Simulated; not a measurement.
## GeSe: band-structure calculation

System: GeSe (slab, 4 atoms in the cell).
Method: DFT PBE+D3(BJ), scalar-relativistic, plane waves, PAW, no spin polarisation.

The structure derives from an entry of the Crystallography Open Database. It belongs to a series of runs on one base structure; here: field of +0.10 V/A along the normal, atoms held.

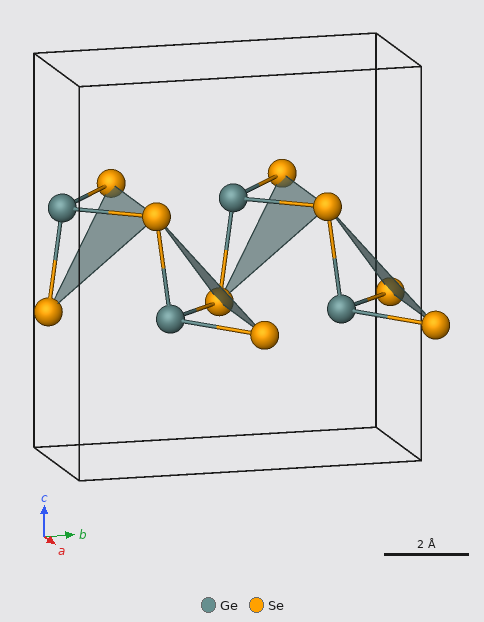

Figure 1. The structure (polyhedral view of the 1 × 2 repeat of the cell, with the vacuum cut short, seen slightly off an axis; polyhedra are completed across the faces of the cell). An atom can appear more than once, as a periodic image.

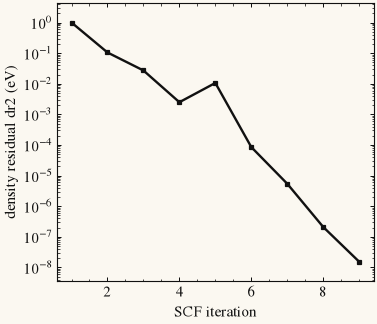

Figure 2. Convergence of the self-consistent field: density residual dr2 against the SCF iteration. The residual comes down, with one marked jump up, by a factor of about 4, at step 5.

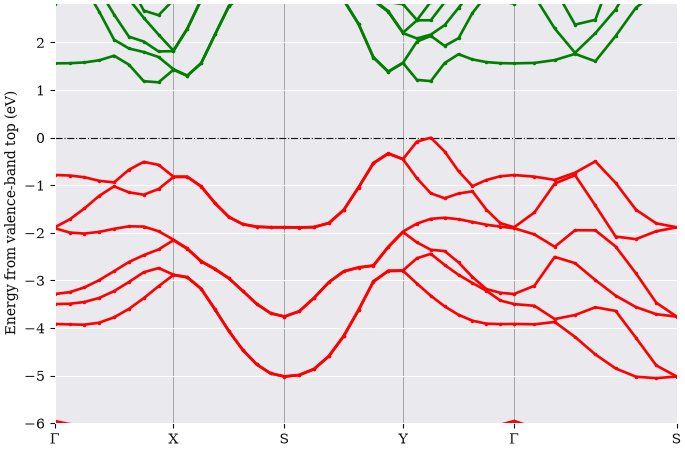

Figure 3. Band structure along Γ–X–S–Y–Γ–S, with energies from the valence-band top. There is a gap of 1.16 eV on this path.

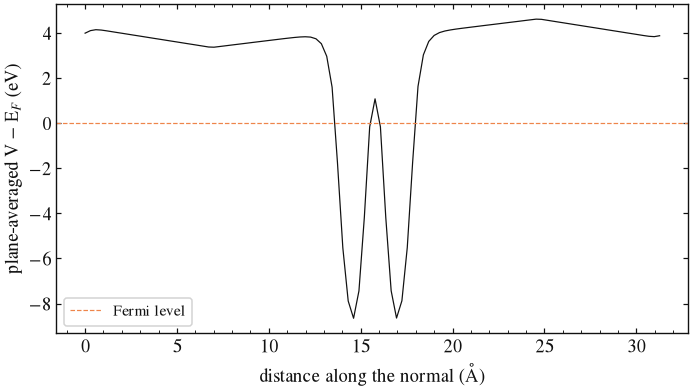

Figure 4. Plane average of the electrostatic potential energy of an electron across the cell, from the Fermi level.

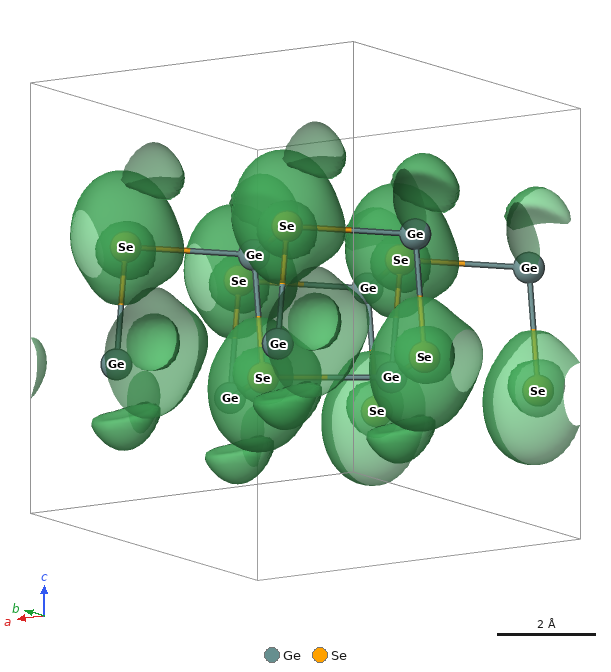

Figure 5. Isosurface of the ELF at 0.7 (green), seen at an oblique angle. Core shells and regions of very low density are left out. Sticks mark near contacts. Values along some short contacts: Ge–Se (2.54 Å): the ELF is about 0.70 at the midpoint. Ge–Se (2.66 Å): the ELF is about 0.60 at the midpoint. The plotted fields are those of the smooth pseudo-waves, so they aren't physical inside the PAW spheres.

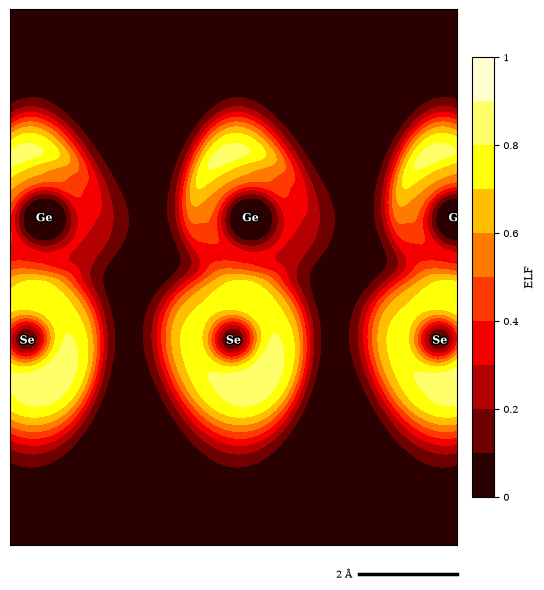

Figure 6. ELF on the (100) plane of the calculation cell, a cut from vacuum to vacuum. The section cuts through Se and Ge sites. Ge–Se (2.54 Å): the ELF is about 0.70 at the midpoint.

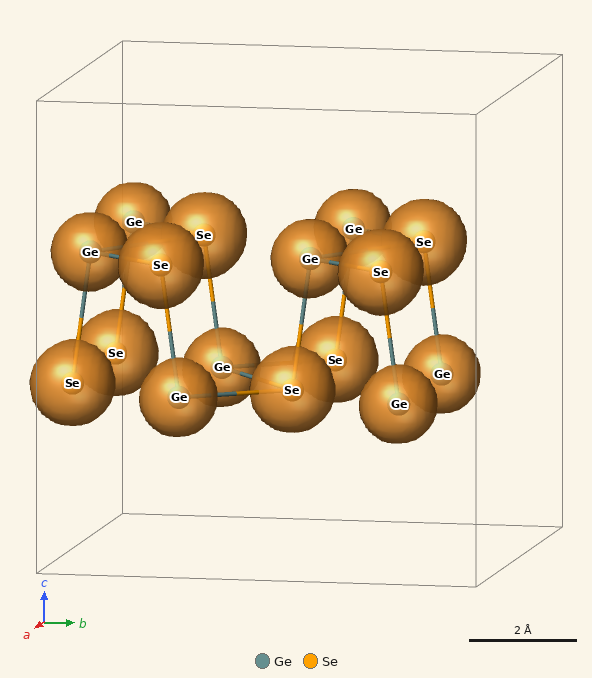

Figure 7. Isosurface of the valence charge density (pseudo) at 1 e/Å³ (orange), seen slightly off an axis. Sticks mark near contacts. At this value the density breaks into separate islands; it holds about 70 % of the electrons treated as valence (semicore included). It is pinched off along the Ge–Se (2.54 Å) and Ge–Se (2.66 Å) contacts. On the grid the lowest density along these lines, outside the cores, is 0.45 e/Å³ (Ge–Se, 2.54 Å) and 0.36 e/Å³ (Ge–Se, 2.66 Å).

These pictures come from the run below.

Input file
```yaml
crystal:
  lattice:
    - [3.9627013061, 0.0, 0.0]
    - [0.0, 4.2337018477, 0.0]
    - [0.0, 0.0, 31.5581319993]
  atoms:
    - { symbol: Ge, position: [0.75, 0.5989681805, 0.4616089275] }
    - { symbol: Se, position: [0.25, 0.0174007189, 0.4587952116] }
    - { symbol: Se, position: [0.75, 0.5174007189, 0.5412047884] }
    - { symbol: Ge, position: [0.25, 0.0989681805, 0.5383910725] }
  periodic: [true, true, false]
basis:
  ecutwfc: 420
kpoints:
  mp_grid: { grid: [8, 6, 1] }
  band_path:
    path:
      - [0, 0, 0]
      - [0.5, 0, 0]
      - [0.5, 0.5, 0]
      - [0, 0.5, 0]
      - [0, 0, 0]
      - [0.5, 0.5, 0]
    npoints: 8
hamiltonian:
  xc: pbe
  dispersion: d3bj
scf:
  occupations: { method: gaussian, width: 0.02 }
output:
  forces: true
  stress: true
  eigenvalues: true
  write_density: true
  write_potential: true
  elf: true
  volumetric_format: npy
efield:
  axis: 3
  amplitude: 0.1
```

Launch command:
```bash
dft run input.yaml --threads 2 --pin off --max-ram 5120MiB --backend cpu --events-out ev --progress --plain --runs-dir out
```

What the program printed
```
Engine: dft, x86_64-unknown-linux-gnu
Pseudopotentials: kind: paw
Pseudopotential: Ge, paw, valence charge 14, recommended cutoff 420 eV (normal), Ge.paw
Pseudopotential: Se, paw, valence charge 16, recommended cutoff 420 eV (normal), Se.paw
Functional definition: PBE
  parameter kappa = 0.804
  parameter beta = 0.06672455060314922
  exchange = pbe_x(kappa = kappa, mu = beta*pi^2/3)
  correlation = pbe_c(beta = beta)
Crystal: 4 atoms, lattice volume = 529.447 Å³
Basis set: ecut = 420 eV, 10319 PW (Γ), exchange–correlation on 54×60×432 points (8 copies of the dense FFT grid, shifted against one another)
Bands: 36, of which v1, the nominal top of the filled ones, is band 30 counted from 1 (29 counted from 0)
Symmetry: 2 space group operations
k-points: 20 of 48 (time reversal used)
Non-local potential: Ge, projectors of the file, l = 0: 2, l = 1: 2, l = 2: 3, l = 3: 1
Non-local potential: Se, projectors of the file, l = 0: 2, l = 1: 2, l = 2: 3, l = 3: 1
PAW form: soft (Blöchl's): semilocal exchange-correlation on the pseudo side does not see the compensation charge
PAW one-centre angular grid: Ge, 590 points (default); XC on 64 Gauss nodes
PAW one-centre angular grid: Se, 590 points (default); XC on 64 Gauss nodes
Initial density: superposition of atomic densities (neutral atoms: chi_scale 0, normalization atom, screened)
Initial wavefunctions: pseudopotential atomic-orbital guess
Functional: x = pbe(κ = 0.804, μ = 0.2195149727645171), c = pbe(β = 0.06672455060314922)
iter 1 solved again at ethr=1.66e-3 eV; its pass at ethr=3.10e-3 eV (dr2=9.96e-1 eV) is discarded
SCF iter   1: F=—  HF=-19530.122032 eV  |F-HF|=—  |Δ(HF+E_count)|=         —  Δρ=1.09e-2  dr2=9.99e-1  ethr=1.66e-3  p=0.048 e·Å  V_vac-E_F(+/−)=5.62/4.44 eV  ⟨swp⟩=1.8  Hψ=4723  notcnv=0
efield: sawtooth ramp at fractional position 0.7817 (placed from the atoms, in the widest stretch of the axis that holds none; the zero of the levels goes with the place), width 0.4366; the density the first Hamiltonian is built on has a dipole p = 0.048 e·Å; `efield.dipole_correction` is off, so that where the cell repeats along the axis the dipole's images put a field D = 1.65e-2 V/Å through it; the planar-averaged density in the ramp window peaks in size at 6.3e-6 e/Å³
preconditioner: auto → Resta (q_TF=auto, 1.898 Å⁻¹)  ε∞=1.6  [insulator: Δε(μ)=1.549 eV  Ē_g=9.113 eV  σ=0.020 eV  W_gap=1.00  n_scr=62 (ndim 8)  ℏωp=7.2 eV  f_vac=0.780  D(μ)=0.00/eV (n_scr^D=0)  ε∞_Penn≈1.6  vacuum switching on, ρ_ref=6.0e-3 e/Å³]
SCF iter   2: F=—  HF=-19529.887044 eV  |F-HF|=—  |Δ(HF+E_count)|=   2.35e-1  Δρ=4.91e-3  dr2=1.05e-1  ethr=1.66e-3  p=0.047 e·Å  V_vac-E_F(+/−)=5.03/3.83 eV  ⟨swp⟩=3.8  Hψ=1385  notcnv=0  defer=5
SCF iter   3: F=—  HF=-19529.873297 eV  |F-HF|=—  |Δ(HF+E_count)|=   1.37e-2  Δρ=2.29e-3  dr2=2.71e-2  ethr=1.75e-4  p=0.048 e·Å  V_vac-E_F(+/−)=4.81/3.62 eV  ⟨swp⟩=3.9  Hψ=1757  notcnv=0  defer=36
SCF iter   4: F=—  HF=-19529.873398 eV  |F-HF|=—  |Δ(HF+E_count)|=   1.01e-4  Δρ=4.12e-4  dr2=2.49e-3  ethr=4.52e-5  p=0.043 e·Å  V_vac-E_F(+/−)=4.61/3.37 eV  ⟨swp⟩=3.5  Hψ=1152  notcnv=0  defer=36
SCF iter   5: F=—  HF=-19529.874402 eV  |F-HF|=—  |Δ(HF+E_count)|=   1.00e-3  Δρ=3.78e-4  dr2=1.06e-2  ethr=4.15e-6  p=0.057 e·Å  V_vac-E_F(+/−)=4.51/3.41 eV  ⟨swp⟩=3.4  Hψ=1146  notcnv=0  defer=36
SCF iter   6: F=—  HF=-19529.873384 eV  |F-HF|=—  |Δ(HF+E_count)|=   1.02e-3  Δρ=7.77e-5  dr2=8.51e-5  ethr=4.15e-6  p=0.047 e·Å  V_vac-E_F(+/−)=4.56/3.35 eV  ⟨swp⟩=2.7  Hψ=945  notcnv=0  defer=36
SCF iter   7: F=—  HF=-19529.873450 eV  |F-HF|=—  |Δ(HF+E_count)|=   6.59e-5  Δρ=2.64e-5  dr2=5.40e-6  ethr=1.42e-7  p=0.047 e·Å  V_vac-E_F(+/−)=4.55/3.35 eV  ⟨swp⟩=3.0  Hψ=1086  notcnv=0  defer=36
SCF iter   8: F=—  HF=-19529.873451 eV  |F-HF|=—  |Δ(HF+E_count)|=   1.59e-6  Δρ=6.19e-6  dr2=2.09e-7  ethr=9.00e-9  p=0.047 e·Å  V_vac-E_F(+/−)=4.55/3.35 eV  ⟨swp⟩=3.2  Hψ=1246  notcnv=0  defer=36
SCF iter   9: F=-19529.873451 eV  HF=-19529.873451 eV  |F-HF|=3.05e-8  |Δ(HF+E_count)|=   1.20e-7  Δρ=2.27e-6  dr2=1.53e-8  ethr=1.67e-10  p=0.047 e·Å  V_vac-E_F(+/−)=4.55/3.35 eV  ⟨swp⟩=22.3  Hψ=6755  notcnv=0
SCF 1 converged in 9 iterations: F = -19529.873451 eV  dr2 = 1.53e-8
  greatest PAW one-centre occupation: 1.000 electrons in one spin orbital (limit 2), on the Se atom at site 2 (counted from 0), in its partial waves of l = 2
NSCF: frozen V_eff on 41 k-points
efield: sawtooth ramp at fractional position 0.7817 (kept from the solve that this one continues, or follows in the run), width 0.4366; the density the first Hamiltonian is built on has a dipole p = 0.047 e·Å; `efield.dipole_correction` is off, so that where the cell repeats along the axis the dipole's images put a field D = 1.61e-2 V/Å through it; the planar-averaged density in the ramp window peaks in size at 5.9e-6 e/Å³
SCF converged after 9 iterations
Free energy (F): -19529.873451 eV
Harris-Foulkes:  -19529.873451 eV  (|F-HF|=3.05e-8)
Internal energy: -19529.873451 eV  (E = F + TS)
E sigma→0 (E₀):  -19529.873451 eV
Fermi energy:    -3.986850 eV
Dipole field:    D = 0.016135 V/Å  (p = 0.047209 e·Å, saw-weighted)
Work function:   not extracted (applied field tilts the vacuum); planar V_es + V_field profile in the machine report
Levels:          The Fermi level and band energies are counted from a zero that moves with the ramp; work functions are not
--- Per-component energies (eV) ---
  E_band       = -1825.130206
  E_kinetic    = 454.125769
  E_local      = -132781.965874  (includes V_loc(G=0)·N_el)
  E_nonlocal   = -363.432301
  E_hartree    = 65679.063240
  E_xc         = -358.154026
  E_vxc        = -323.068446  (∫ρ·V_xc dr)
  E_paw        = -7851.960408  (= ΣΔE_a)
  E_vpaw       = -168.907079  (= ΣTr[D̂ρ^β])
  E_aug_tail   = -0.000604  (compensation charges beyond the density's cutoff)
  E_efield     = -0.004721  (sawtooth field / dipole correction)
  E_vefield    = -0.004721  (∫n·V_field dr)
  E_ewald      = 55693.397308
  E_disp       = -0.941835  (pairwise vdW)
  E_smearing   = -0.000000  (= −TS)
  E_closure    = 0.000000  (closes the sum)
  Σ components = -19529.873451   (vs F -19529.873451, Δ=0.00e0)
--- Forces (eV/Å), atoms counted from 1 ---
  atom   1  Ge     0.00000000    -0.00460052     0.02146408
  atom   2  Se     0.00000000    -0.00067661    -0.01484659
  atom   3  Se     0.00000000     0.00589716    -0.01934402
  atom   4  Ge     0.00000000    -0.00061502     0.01273294
  max |Σ_I F_I| component: 6.42e-6 eV/Å
--- 2D stress c σ (N/m, compression-positive) ---
        0.014313       0.000000       0.000000
        0.000000       0.013816       0.000000
        0.000000       0.000000       0.000000
  P = ½ c Tr σ = 0.0141 N/m
--- Band table (eV; the first three rows and the last of 20) ---
  k-point 0: bands = ["-52.0620", "-52.0613", "-52.0554", "-52.0548", "-52.0386", "-52.0352", "-52.0326", "-52.0286", "-52.0275", "-52.0212", "-29.0883", "-29.0874", "-29.0815", "-29.0812", "-29.0682", "-29.0582", "-29.0543", "-29.0486", "-29.0479", "-29.0413", "-18.6521", "-17.2777", "-11.8326", "-10.4486", "-8.4084", "-7.9918", "-7.7795", "-6.3980", "-6.3783", "-5.2798", "-2.9334", "-1.6784", "-0.9858", "-0.5791", "-0.3572", "-0.0143"]
  k-point 1: bands = ["-52.0620", "-52.0613", "-52.0554", "-52.0548", "-52.0386", "-52.0352", "-52.0326", "-52.0286", "-52.0275", "-52.0212", "-29.0879", "-29.0877", "-29.0821", "-29.0813", "-29.0669", "-29.0583", "-29.0540", "-29.0489", "-29.0477", "-29.0418", "-18.5143", "-17.2698", "-12.2262", "-10.9529", "-8.3680", "-7.5965", "-7.5251", "-6.2862", "-5.7581", "-5.4662", "-2.8747", "-1.7086", "-1.4180", "-1.1668", "-0.3591", "0.0672"]
  k-point 2: bands = ["-52.0620", "-52.0613", "-52.0554", "-52.0548", "-52.0386", "-52.0352", "-52.0325", "-52.0286", "-52.0275", "-52.0212", "-29.0882", "-29.0869", "-29.0831", "-29.0816", "-29.0642", "-29.0587", "-29.0533", "-29.0495", "-29.0470", "-29.0430", "-18.1406", "-17.3482", "-12.7409", "-11.9297", "-7.9704", "-7.0937", "-6.8398", "-6.1775", "-5.7619", "-4.6661", "-3.0796", "-2.4942", "-2.2224", "-1.7630", "-1.3306", "-0.5899"]
  k-point 19: bands = ["-52.0621", "-52.0610", "-52.0555", "-52.0545", "-52.0385", "-52.0353", "-52.0325", "-52.0287", "-52.0274", "-52.0211", "-29.0937", "-29.0890", "-29.0809", "-29.0769", "-29.0623", "-29.0600", "-29.0540", "-29.0520", "-29.0438", "-29.0414", "-17.1992", "-17.1889", "-12.1207", "-12.1146", "-9.5135", "-9.5120", "-8.2548", "-8.2533", "-6.3802", "-6.3761", "-1.3312", "-1.3188", "0.5471", "0.5561", "0.9584", "0.9692"]
```

Results in brief

- outcome: converged
- electrons treated: 60
- free energy: −19529.8735 eV
- Fermi energy: −3.987 eV
- gap on the k-point mesh: 1.36 eV
- gap on the band path: 1.16 eV
- largest force (length of the vector): 0.022 eV/Å
- hardware: 2 threads of Intel Xeon @ 2.50GHz (Skylake/Cascade Lake), 192 GiB of memory available, shared host
- wall time: 46 s (CPU time 88 s)
- peak memory: 0.99 GiB
